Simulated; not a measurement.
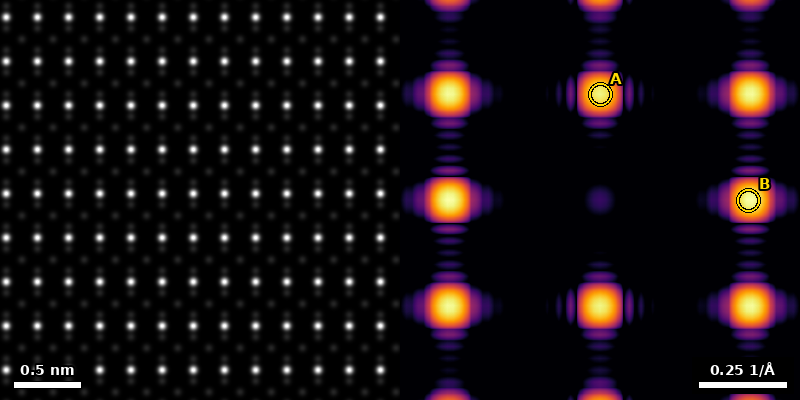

Z-contrast image of Cr3Os (Pm-3n, No. 223) along [110]. The image is simulated as a sum over atoms of Z^1.7, blurred by a 0.50 Å probe (no channelling). Structure used: the geometry given to an electronic-structure calculation, possibly off equilibrium.

The right panel is the modulus of the image's Fourier transform on a logarithmic scale.

a = 4.677 Å, b = 4.677 Å, c = 4.677 Å, α = 90.00°, β = 90.00°, γ = 90.00°

**Index the marked spots and give their plane spacings (the zone axis points at the viewer; indices equivalent by symmetry, or all signs reversed, are as good).**

A: (1 -1 0), d = 3.31 Å; B: (002), d = 2.34 Å. A and B enclose 90°, and every spot obeys the zone law hu + kv + lw = 0 for [110].

The calculation behind this (8 atoms in its input) took 12 s of wall time on 2 threads (processor not recorded). The program was a development build.
